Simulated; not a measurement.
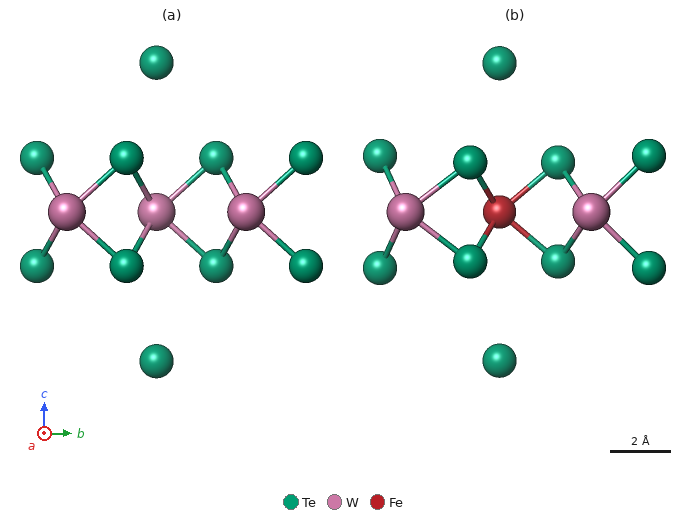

Left: perfect Te$_{2}$W. Right: the same region with one point defect, after relaxing the atoms in a supercell of 42 sites. The picture is a ball-and-stick view of the atoms within 6.0 Å of one point, in a slice 4.2 Å thick across the line of sight, seen along the a axis.

Theory: DFT PBE+D3(BJ), scalar-relativistic, plane waves, PAW. (plane-wave cutoff 420 eV; k-point mesh 2 × 2 × 2; occupations gaussian; smearing width 0.01 eV; collinear spin) The cell is small and the k-mesh coarse, so the numbers are rough. A uniform background neutralises the charged cell. The axes drawn are those of the host's conventional cell.

Which defect is it?

Answer. A tungsten atom is replaced by iron.

The charge state of the cell is +1.

What does the relaxation do around it?

Answer. In the host the W atom has 6 Te at 2.72 Å; the Fe atom ends with 6 Te at 2.59 Å. Of the host's atoms, a tellurium atom moves furthest from its site, by 0.16 Å.

Wall-clock times with 42 atoms in the input, where recorded: PBE+D3(BJ) single point, 31 s on 4 threads of Arm Neoverse V2; PBE+D3(BJ) relaxation, 6.4 min on 4 threads of virtual AMD Turin (Zen 5). This isn't a like-for-like benchmark. The machines were shared, and the program was a development build.
